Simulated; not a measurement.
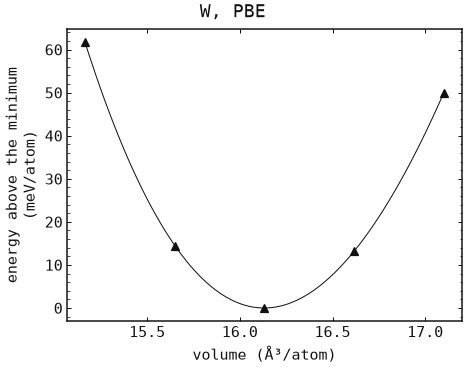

The plot gives the computed energy above the minimum against volume for W, space group Im-3m (No. 229).

Starting cell:
```
CELL_PARAMETERS angstrom
-1.59178 1.59178 1.59178
1.59178 -1.59178 1.59178
1.59178 1.59178 -1.59178
ATOMIC_POSITIONS crystal
W 0.00000 0.00000 0.00000
```

How it was computed, with an electronic-structure code: third-order Birch-Murnaghan fit to density functional energies at scaled volumes of the given relaxed cell, shape and atoms relaxed at each volume (as far as symmetry leaves them free); energies count from the fitted minimum; plane waves with PAW datasets, Γ-centred k mesh. Level: PBE, no spin polarisation.

```json
{"setting": "wave cutoff", "value": "420 eV"}
{"setting": "k mesh", "value": "18×18×18"}
{"setting": "occupations", "value": "Gaussian"}
{"setting": "smearing width", "value": "0.1 eV"}
```

From this curve and the settings, what does the calculation give for the pressure at the same points?

The pressure falls from 21.56 GPa at volume 15.165 Å³/atom to −15.63 GPa at 17.101 Å³/atom, and changes sign near 16.13 Å³/atom.

| volume (Å³/atom) | pressure (GPa) |
| --- | --- |
| 15.165 | 21.56 |
| 15.649 | 9.93 |
| 16.133 | 0.00 |
| 16.617 | −8.45 |
| 17.101 | −15.63 |

Wall time of the runs, where recorded: PBE single point (4 runs), 1.3 to 1.5 s each on one thread of Intel Xeon Platinum 8488C (Sapphire Rapids); PBE cell relaxation, 2.5 s on 4 threads of Arm Neoverse V2. The times give a sense of scale, and aren't a controlled comparison. The hosts were shared, and the program was a development build.
